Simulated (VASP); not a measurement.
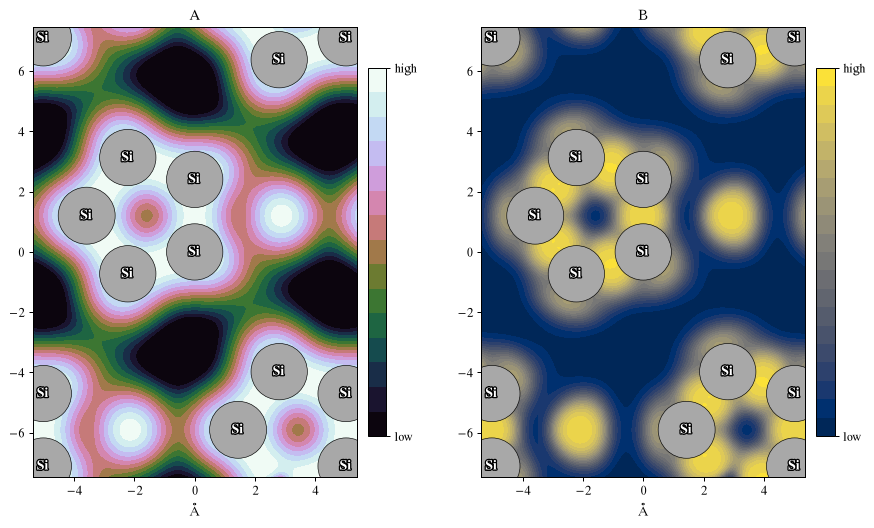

Si: 2 fields on the (011) plane of the conventional cell, with unlabelled colour scales. Grey discs cover the atomic cores.

Space group I-43m; a cell that goes back to a database of computed crystals (as listed there, or changed since), not necessarily the ambient phase.

All numbers below come from Kohn-Sham DFT of a periodic cell, PBE, VASP PAW PBE potentials, recommended in VASP.

The panels show electron localisation function and valence pseudo-density in some order. Assign them.

Answer. Panel A: valence pseudo-density. Panel B: electron localisation function. From the grid: Si–Si (2.34 Å): the density is about 0.58 e/Å³ at the midpoint; the ELF peaks at about 0.95 between the atoms (localised, covalent bonding). Si–Si (2.41 Å): ρ at the midpoint is about 0.53 e/Å³; the ELF peaks at about 0.95 between the atoms: a shared electron pair.

Timing: the PBE single point behind this (23 atoms in its input) needed 5.1 min (wall time) on one MPI rank of Intel Xeon 6975P-C (Granite Rapids). Command: `mpirun -np 1 vasp_std > vasp.out`. The host was shared with other jobs.
